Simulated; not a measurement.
# Single-point calculation of Cu (part 1 of 2)

- system: Cu (slab, 5 atoms in the cell)
- method: DFT PBE, scalar-relativistic, plane waves, PAW, spin-polarised

The structure derives from a Materials Project entry. It belongs to a series of runs on one base structure; here: spin: collinear. Figures and captions count atoms from 1; the log counts them from 0 in places.

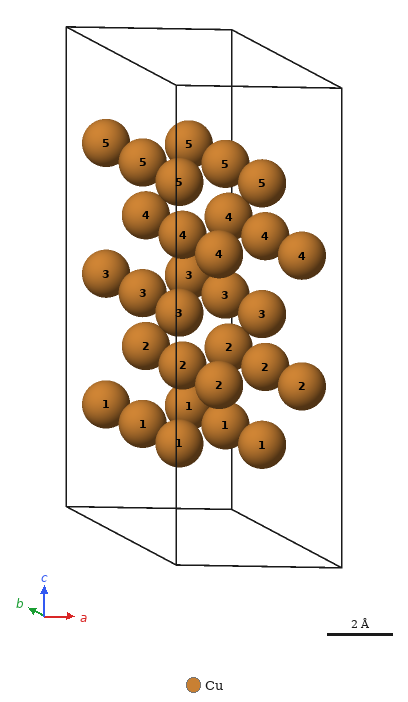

*The input geometry (spheres-only view of the 2 × 3 repeat of the cell, with the vacuum cut short, seen slightly off an axis; atoms are numbered from 1 in the order of the input). An atom can appear more than once, as a periodic image.*

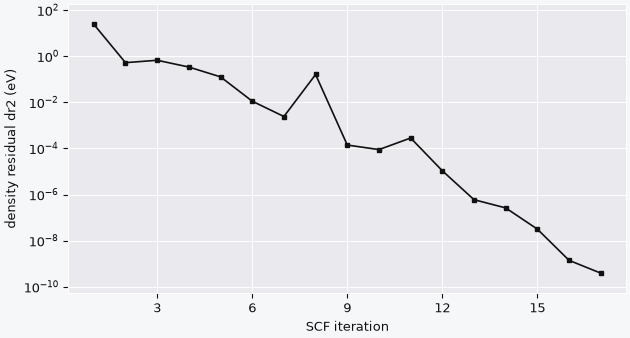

*Convergence of the self-consistent field: density residual dr2 against the SCF iteration.*

The residual falls unevenly and jumps up by a factor of two or more 2 times on the way down.

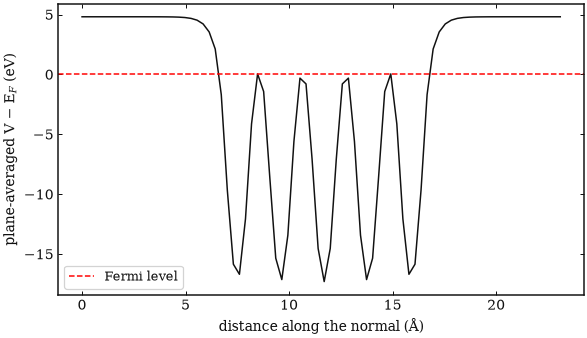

*Plane average of the electrostatic potential energy of an electron across the cell, from the Fermi level.*

The vacuum level lies 4.81 eV above the Fermi level.

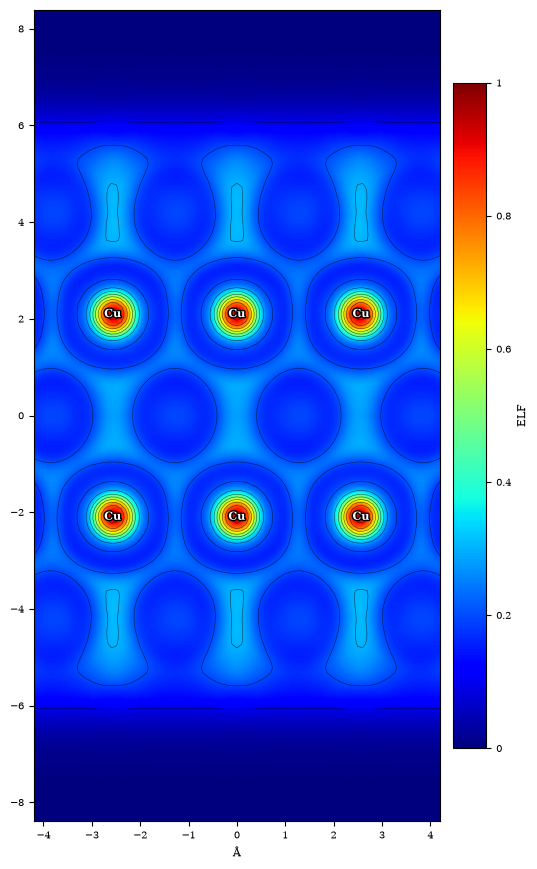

*ELF on the (010) plane of the calculation cell, a cut from vacuum to vacuum.*

The section cuts through Cu sites. Cu–Cu (2.57 Å): the ELF is about 0.20 at the midpoint (no shared electron pair). The strong features right at Cu lie inside the PAW spheres (semicore, d or f shells) and say nothing about bonding. The fields are those of the smooth PAW valence density.

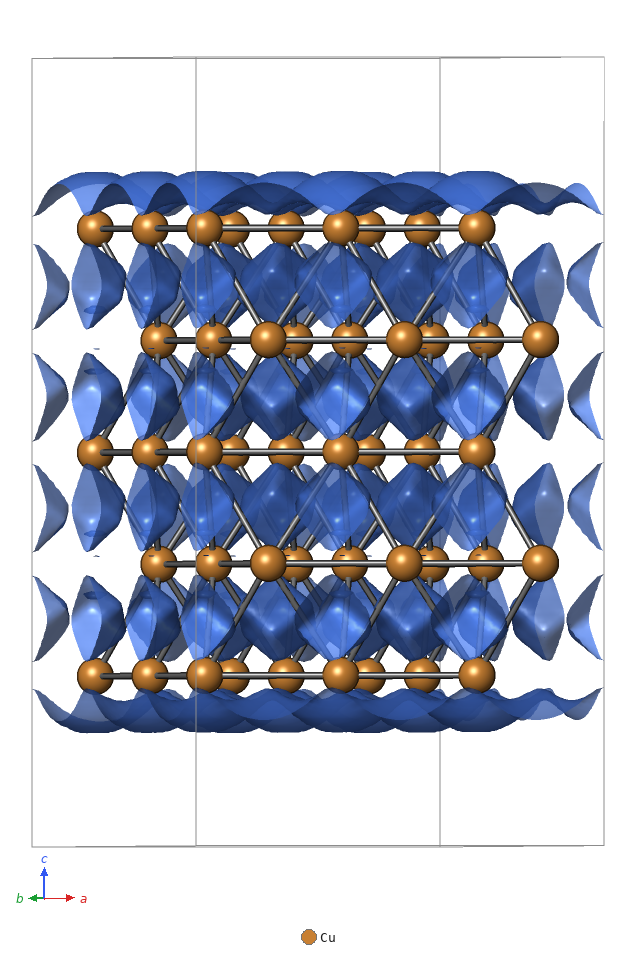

*Isosurface of the valence charge density (pseudo) at 0.2 e/Å³ (blue), seen at an oblique angle. Sticks mark near contacts.*

At this value the density is joined into sheets; it holds about 100 % of the electrons treated as valence (semicore included). On the grid the lowest density along these lines, outside the cores, is 0.26 e/Å³ (Cu–Cu, 2.57 Å).

The input and output of the run follow.

Input file
```yaml
crystal:
  lattice:
    - [2.5680103728, 0.0, 0.0]
    - [-1.2840051864, 2.22396222, 0.0]
    - [0.0, 0.0, 23.3870563155]
  atoms:
    - { symbol: Cu, position: [0.3333333333, 0.6666666667, 0.32069021], spin: 1.0 }
    - { symbol: Cu, position: [0.6666666667, 0.3333333333, 0.410345105] }
    - { symbol: Cu, position: [0.3333333333, 0.6666666667, 0.5] }
    - { symbol: Cu, position: [0.6666666667, 0.3333333333, 0.589654895] }
    - { symbol: Cu, position: [0.3333333333, 0.6666666667, 0.67930979], spin: 1.0 }
basis:
  ecutwfc: 420
kpoints:
  mp_grid: { grid: [15, 15, 1] }
hamiltonian:
  xc: pbe
scf:
  occupations: { method: gaussian, width: 0.1 }
output:
  forces: true
  stress: true
  eigenvalues: true
  populations: true
  write_density: true
  write_potential: true
  elf: true
  volumetric_format: npy
magnetization:
  spin_polarized: true
efield:
  axis: 3
  dipole_correction: true
  ramp_width: 0.04
```

Command:
```bash
dft run input.yaml --threads 1 --pin off --max-ram 2560MiB --backend cpu --events-out ev --progress --plain --runs-dir out
```

Log
```
Engine: dft, x86_64-unknown-linux-gnu
Pseudopotentials: kind: paw
Pseudopotential: Cu, paw, valence charge 19, recommended cutoff 420 eV (normal), Cu.paw
Functional definition: PBE
  parameter kappa = 0.804
  parameter beta = 0.06672455060314922
  exchange = pbe_x(kappa = kappa, mu = beta*pi^2/3)
  correlation = pbe_c(beta = beta)
Crystal: 5 atoms, lattice volume = 133.567 Å³
Basis set: ecut = 420 eV, 2677 PW (Γ), exchange–correlation on 36×36×320 points (8 copies of the dense FFT grid, shifted against one another)
Bands: 59, of which v1, the nominal top of the filled ones, is band 48 counted from 1 (47 counted from 0)
Symmetry: 6 space group operations
k-points: 27 of 225 (time reversal used)
Non-local potential: Cu, projectors of the file, l = 0: 3, l = 1: 2, l = 2: 3, l = 3: 1
PAW form: soft (Blöchl's): semilocal exchange-correlation on the pseudo side does not see the compensation charge
PAW one-centre angular grid: Cu, 590 points (default); XC on 64 Gauss nodes
Initial density: superposition of atomic densities (neutral atoms: chi_scale 0, normalization atom)
Starting moments: Σ|m| = 2 μB on 2 of 5 sites
Initial wavefunctions: pseudopotential atomic-orbital guess
Functional: x = pbe(κ = 0.804, μ = 0.2195149727645171), c = pbe(β = 0.06672455060314922)
```

The PBE single point behind this (5 atoms in its input) took 1.8 min on one thread of Intel Xeon Platinum 8259CL (Skylake/Cascade Lake), with a peak memory of 0.61 GiB. The host was shared, so the time is rough. The program was a development build.
